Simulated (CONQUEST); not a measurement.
# Run report: SiC, converge calculation

System: SiC (P1, 4 atoms in the cell).
Method: Kohn-Sham DFT of a periodic cell, PBE, PseudoDojo NC PBE, no spin polarisation (CONQUEST 1.3).

The structure derives from an entry of the Crystallography Open Database. It belongs to a series of runs on one base structure; here: basis = SZP.

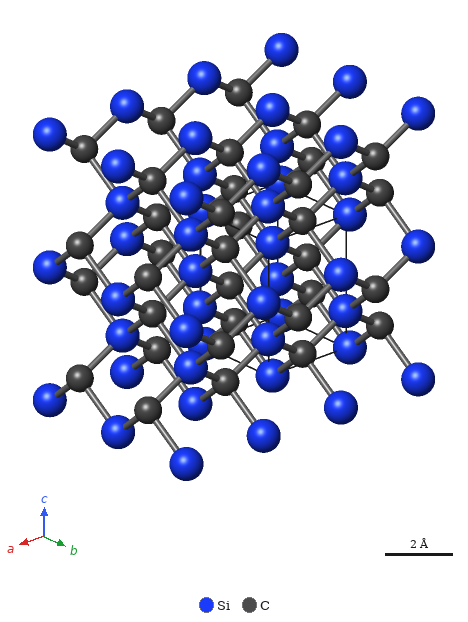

*The structure (ball-and-stick view of the cell of the calculation, repeated 3 × 2 × 2, seen at an oblique angle).*

## Summary

| quantity | value |
| --- | --- |
| outcome | converged |
| space group (tolerance 0.01 Å) | P1 (1) |
| electrons treated | 16 |
| free energy | −555.4923 eV |
| Fermi energy of the self-consistent step | −6.284 eV |
| gap on the k-point mesh | 0.54 eV |
| pressure | 19.42 GPa |
| largest force (length of the vector) | 6.474 eV/Å |
| hardware | 1 thread of AMD EPYC (Zen 3), 189 GiB of memory available, shared host |
| wall time | 78 s |
| peak memory | 0.39 GiB |

Points of doubt noted for this run: small atomic basis.

## Input
```
IO.Title SiC
IO.Coordinates coords.dat
IO.FractionalAtomicCoords T
IO.Iprint 2
IO.Iprint_init 1
General.NumberOfSpecies 2
General.PseudopotentialType hamann
AtomMove.TypeOfRun static
AtomMove.FullStress T
Grid.GridCutoff 120
DM.SolutionMethod diagon
Diag.MPMesh T
Diag.GammaCentred T
Diag.MPMeshX 6
Diag.MPMeshY 6
Diag.MPMeshZ 5
Diag.kT 0.00183747
minE.SCTolerance 1e-6
SC.MaxIters 100
IO.AtomChargeOutput T
%block ChemicalSpeciesLabel
1 28.090 Si
2 12.010 C
%endblock
```

Launch command:
```bash
OMP_NUM_THREADS=1 Conquest
```

## Log
```
Simulation cell dimensions:     5.8233 a0 x     5.8233 a0 x     8.2354 a0

      Atomic coordinates (a0)
         Atom         X         Y         Z  Species
            1    2.6884    2.9852    4.0974        1
            2    5.6000    0.0735    8.2151        1
            3    0.0098    2.8970    2.3653        2
            4    2.9215    5.8087    6.4830        2

         Monkhorst-Pack mesh:   6 x   6 x   5 gamma-centred
        This calculation includes non-local pseudopotentials,
         with a maximum core radius of      7.12043063

    Job title: SiC
    Job to be run: static calculation

    Ground state search:
      Support functions represented with PAO basis
      1:1 PAO to SF mapping
      Non-spin-polarised electrons
      Solving for the K matrix using diagonalisation
      Using Fermi-Dirac smearing

    Integration grid size:     32 x   32 x   48

    Integration grid spacing:  0.182 a0 x 0.182 a0 x 0.172 a0

    Number of species:  2
    --------------------------------------------------------
    |   #  mass (au)  Charge (e)  SF Rad (a0)  NSF  Label  |
    --------------------------------------------------------
    |   1     28.090       4.000        7.461    9  Si     |
    |   2     12.010       4.000        6.551    9  C      |
    --------------------------------------------------------
          SCF tolerance:                 0.00000100
          SCF iterations:               100

    The functional used will be GGA PBE96

           radial cut-off to be used is taken to be max PAO cut-off radius for this species:    7.120431

           greatest ang. mom. for making density from PAOs:  2

           radial cut-off to be used is taken to be max PAO cut-off radius for this species:    6.247137

           greatest ang. mom. for making density from PAOs:  2
    Minimum blocs/proc is      768. Maximum blocs/proc is      768
    set_atom_dens: In set_atomic_density, electrons :      16.000000000000
 matrix_size & matrix_size_padH =           36          36

    Screened ion int: energy:     -12.606153780386 Ha

    new_SC_potl: Starting.  Tolerance:  0.10000E-05

    PulayMixSC: Starting Pulay mixing, A_up =  0.500 A_dn =  0.500
    PulayMixSC: Spin non-polarised calculation.
          Harris-Foulkes Energy            :       -20.529058298573304 Ha
          (TS=0 as O(N) or entropic contribution is negligible)
          DFT Total Energy                 :       -20.267811012132775 Ha
          Total number of electrons        :        16.000000000000085
    PulayMixSC: Pulay iteration     1 residual:              0.15052E-01
          Harris-Foulkes Energy            :       -20.416569972541662 Ha
          GroundState Energy (E-(1/2)TS)   :       -20.416578831472599 Ha
          Free Energy (E-TS)               :       -20.416587690403535 Ha
          DFT Total Energy                 :       -20.410578700426012 Ha
          Total number of electrons        :        16.000000103949347
    PulayMixSC: Pulay iteration     2 residual:              0.42312E-02
          Harris-Foulkes Energy            :       -20.413957057822337 Ha
          GroundState Energy (E-(1/2)TS)   :       -20.413958194980474 Ha
          Free Energy (E-TS)               :       -20.413959332138610 Ha
          DFT Total Energy                 :       -20.413952837012275 Ha
          Total number of electrons        :        16.000000576708146
    PulayMixSC: Pulay iteration     3 residual:              0.17532E-02
          Harris-Foulkes Energy            :       -20.413963887278069 Ha
          GroundState Energy (E-(1/2)TS)   :       -20.413964964087803 Ha
          Free Energy (E-TS)               :       -20.413966040897542 Ha
          DFT Total Energy                 :       -20.413961340764509 Ha
          Total number of electrons        :        16.000000004800878
    PulayMixSC: Pulay iteration     4 residual:              0.58321E-04
          Harris-Foulkes Energy            :       -20.413961999349432 Ha
          GroundState Energy (E-(1/2)TS)   :       -20.413963108280459 Ha
          Free Energy (E-TS)               :       -20.413964217211483 Ha
          DFT Total Energy                 :       -20.413961943513840 Ha
          Total number of electrons        :        16.000001688511020
    PulayMixSC: Pulay iteration     5 residual:              0.15426E-04
          Harris-Foulkes Energy            :       -20.413961971787096 Ha
          GroundState Energy (E-(1/2)TS)   :       -20.413963070676303 Ha
          Free Energy (E-TS)               :       -20.413964169565510 Ha
          DFT Total Energy                 :       -20.413961969620701 Ha
          Total number of electrons        :        16.000001537790723
    PulayMixSC: Pulay iteration     6 residual:              0.30257E-05
          Harris-Foulkes Energy            :       -20.413961950981403 Ha
          GroundState Energy (E-(1/2)TS)   :       -20.413963050459909 Ha
          Free Energy (E-TS)               :       -20.413964149938419 Ha
          DFT Total Energy                 :       -20.413961950956320 Ha
          Total number of electrons        :        16.000001296623950
    PulayMixSC: Pulay iteration     7 residual:              0.15427E-06
    PulayMixSC: Reached SCF tolerance of  0.15427E-06 after      7 iterations
      | Number of electrons      =        16.000001
      |* band energy as 2Tr[K.H] =        -7.735272332886638 Ha
      |  screened ion-ion energy =       -12.606153780386000 Ha
      |  Ha correction           =        -0.669513853400454 Ha
      |  XC correction           =         0.596978856213210 Ha
      | GS Energy as E-(1/2)TS   =       -20.413963050459909 Ha
      | Free Energy as E-TS      =       -20.413964149938419 Ha
      |* Harris-Foulkes energy   =       -20.413961950981403 Ha
      |* DFT total energy        =       -20.413961950956320 Ha
      |  estimated accuracy      =        -0.000000000025082 Ha

    force: Forces on atoms (Ha/a0)
    force:  Atom   X              Y              Z
    force:     1   0.0922863210  -0.0075361052   0.0851742776
    force:     2   0.0922863210  -0.0075361052   0.0851742776
    force:     3  -0.0923613858   0.0075875290  -0.0852238318
    force:     4  -0.0923613858   0.0075875290  -0.0852238318

    force: Maximum force :        0.09236139(Ha/a0) on atom         3 in x direction
    force: Force Residual:        0.12585609 Ha/a0
    force: Total stress:        -42.02787427    -1.63374640   -20.53242005 GPa
                            -1.63374640    -0.40894271    -2.25364467
                           -20.53242005    -2.25364467   -15.83249020
    force: Average pressure:     19.42310239 GPa

    force: Finished force
    get_E_and_F: Change in energy during last step of electronic optimisation:  0.20806E-07

    BIBLIOGRAPHY: Please consider citing the following references in the conquest.bib file

    CONQUEST:         Bowler2002pt, Miyazaki2004, Nakata2020
    Basis:            Bowler2019
    DM:               Bowler:2006xr
    Pseudopotentials: Hamann2013, Bowler2019
    XC functional:    Perdew1996
```

## File coords.dat
```
    5.8233258888     0.0000000000     0.0000000000
    0.0000000000     5.8233258888     0.0000000000
    0.0000000000     0.0000000000     8.2354264511
4
  0.4616550000   0.5126260000   0.4975360000 1 T T T
  0.9616550000   0.0126260000   0.9975360000 1 T T T
  0.0016905000   0.4974805000   0.2872075000 2 T T T
  0.5016905000   0.9974805000   0.7872075000 2 T T T
```

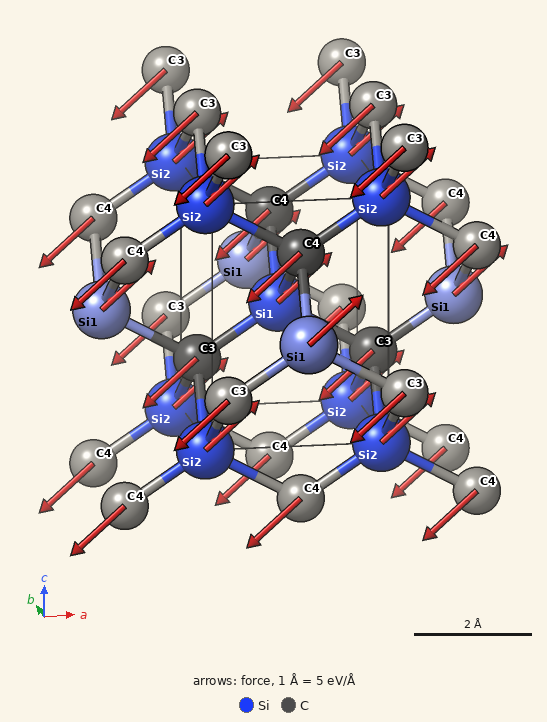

*Forces on the atoms as red arrows (ball-and-stick view of the cell of the calculation, seen at an oblique angle; neighbours outside the cell are drawn fainter; atoms are numbered from 1 in the order of the input).*

The largest act on C3, C4 (6.47 eV/Å); Si1, Si2 (6.47 eV/Å). The geometry is not a stationary point of this energy.

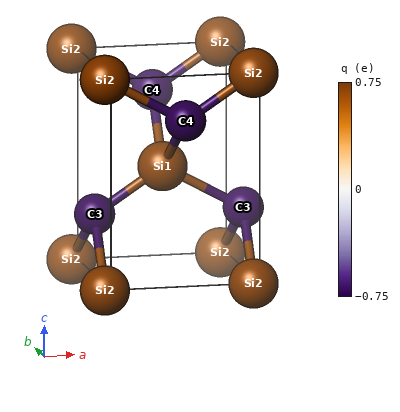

*Mulliken charges, as the colour of each atom (ball-and-stick view of the cell of the calculation, seen slightly off an axis; atoms are numbered from 1 in the order of the input).*

By element: Si +0.71 and C −0.71 e.
